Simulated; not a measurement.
HfS: several calculations on one system

Part 1: Relaxation

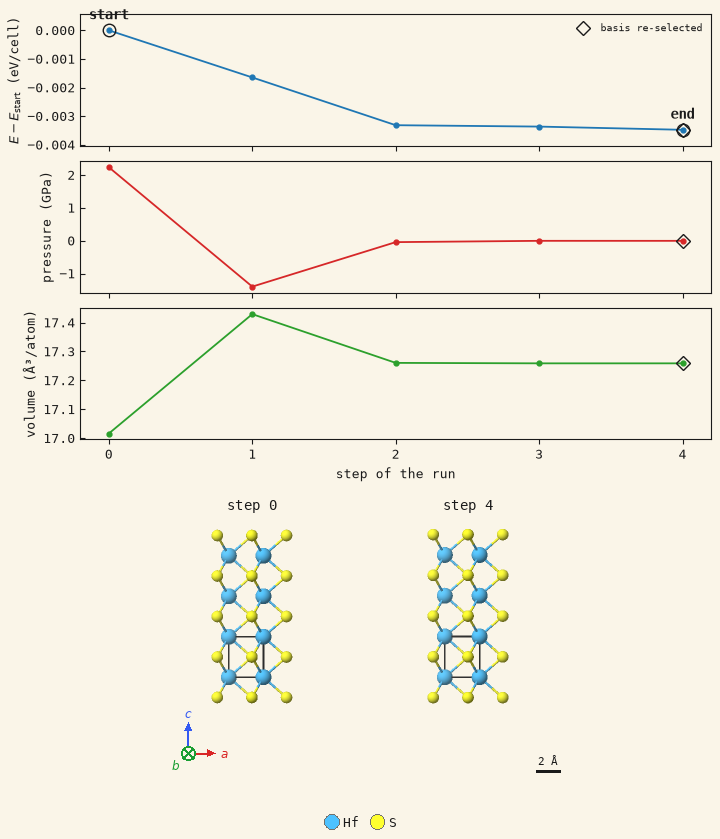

First and last geometry of a relaxation of solid HfS (set up in P-6m2), with the history of the run. Style: ball-and-stick. Shown: the cell of the calculation, repeated 1 × 1 × 3 with one cell outlined, along the b axis.

These are results of DFT PBE, scalar-relativistic, plane waves, PAW, not measurements. Set-up: plane-wave cutoff 420 eV; k-point mesh 15 × 15 × 12; occupations gaussian; smearing width 0.1 eV; no spin polarisation; cell and atoms relaxed; force threshold 0.005 eV/Å; at most 80 steps.

**What do the curves and the structures tell?**

It converged. No atom moves by more than 0.005 Å relative to the cell. The drawn cell changes as follows: a = b 3.385 → 3.398 Å (+0.4 %), c 3.429 → 3.452 Å (+0.7 %); the volume changes by +1.4 %. Some distances before and after: Hf–Hf 3.429 → 3.452 Å, Hf–S 2.600 → 2.613 Å, Hf–Hf 3.385 → 3.398 Å. The space group stays P-6m2 (No. 187). The energy falls by 3.5 meV per cell of the calculation in 3 accepted moves (4 points after the start). All forces vanish by symmetry, so only the cell relaxes. The pressure goes from 2.24 to 0.00 GPa. At 1 point the geometry stayed and the basis and grid were re-selected for the new cell (energy shift of 0.1 meV per cell of the calculation at most each time). The run took of the order of 19 core-seconds on a shared host.

Part 2: A change

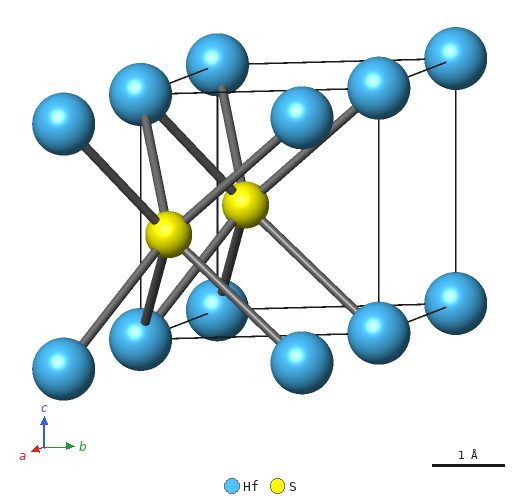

This is a crystal of HfS (set up in P-6m2). Style: ball-and-stick. Shown: the cell of the calculation, repeated 2 × 1 × 1 with one cell outlined, slightly off an axis.

Method: DFT PBE, scalar-relativistic, plane waves, PAW. (plane-wave cutoff 420 eV; k-point mesh 15 × 15 × 12; occupations gaussian; smearing width 0.1 eV; no spin polarisation)

The variant: Uniaxial strain along c, −2.0 %, is applied. The a and b axes and the atoms are relaxed.

Input file:
```yaml
crystal:
  lattice:
    - [3.4150502114, 0.0, 0.0]
    - [-1.7075251057, 2.9575202382, 0.0]
    - [0.0, 0.0, 3.3828251683]
  atoms:
    - { symbol: Hf, position: [8.0e-10, -8.0e-10, 0.0] }
    - { symbol: S, position: [0.6666666659, 0.3333333341, 0.5] }
basis:
  ecutwfc: 420
kpoints:
  mp_grid: { grid: [15, 15, 12] }
hamiltonian:
  xc: pbe
scf:
  occupations: { method: gaussian, width: 0.1 }
output:
  forces: true
  stress: true
  eigenvalues: true
relax:
  adjacent_minimum: "off"
  f_tol: 0.008
  max_steps: 40
  cell: { stress_tol: 0.015, fix: [c, angles] }
```

### What does the calculation give for the changed structure?

Cell: a = b 3.398 → 3.421 Å (+0.7 %), c 3.452 → 3.383 Å (−2.0 %). Volume −0.7 %. The atoms keep their places relative to the cell (all moves are under 0.005 Å). Near-neighbour distances before and after: Hf–S 2.613 → 2.600 Å. The space group stays P-6m2 (No. 187). It costs 4.6 meV per atom. The pressure goes from 0.0 to 1.5 GPa. The principal stresses (compression positive) are 4.4 GPa along c and none across it.

The changed structure in the same view:

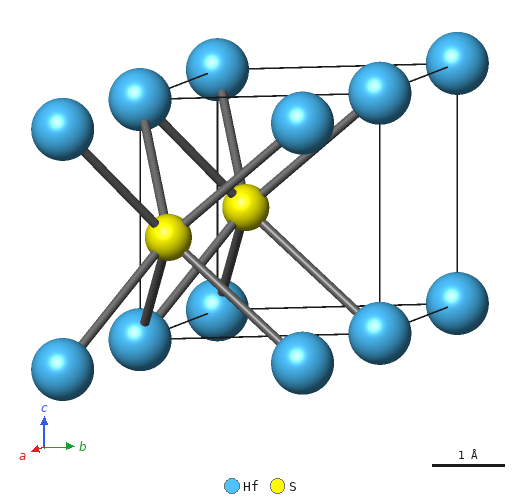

Part 3: Series

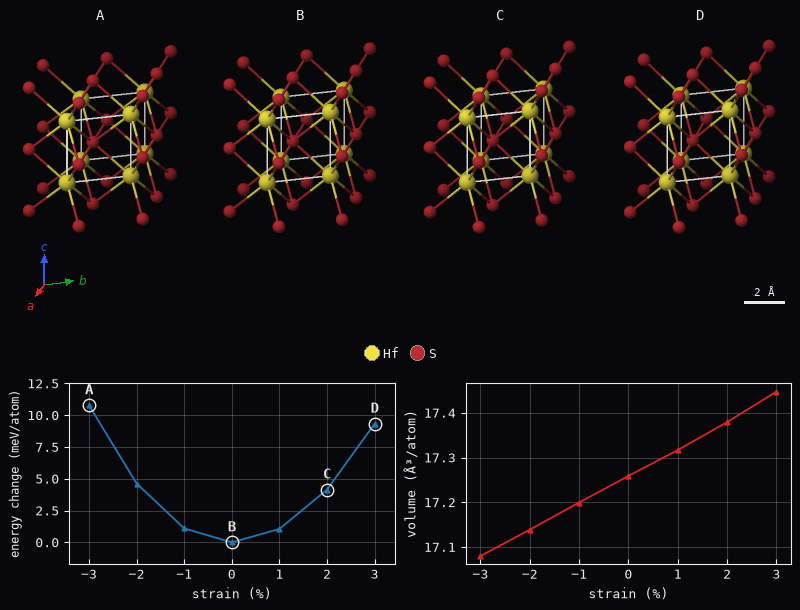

Members of a series of calculations on a crystal of HfS (set up in P-6m2), marked on the first curve. The picture is a ball-and-stick view of the cell of the calculation, seen slightly off an axis.

Computed with DFT PBE, scalar-relativistic, plane waves, PAW. Settings: plane-wave cutoff 420 eV; k-point mesh 15 × 15 × 12; occupations gaussian; smearing width 0.1 eV; no spin polarisation.

Q: Which kind of strain is it, and how does the structure respond?

A: Uniaxial strain along c; a, b and atoms relaxed. A (strain −3.0 %): energy change 10.8 meV/atom, volume 17.08 Å³ per atom. B (strain 0.0 %): energy change 0.0 meV/atom, volume 17.26 Å³ per atom. C (strain 2.0 %): energy change 4.2 meV/atom, volume 17.38 Å³ per atom. D (strain 3.0 %): energy change 9.3 meV/atom, volume 17.45 Å³ per atom. The rest compares A with D. Cell: a = b 3.432 → 3.366 Å (−1.9 %), c 3.348 → 3.555 Å (+6.2 %). Volume +2.2 %. Near-neighbour distances before and after: Hf–S 2.594 → 2.634 Å.
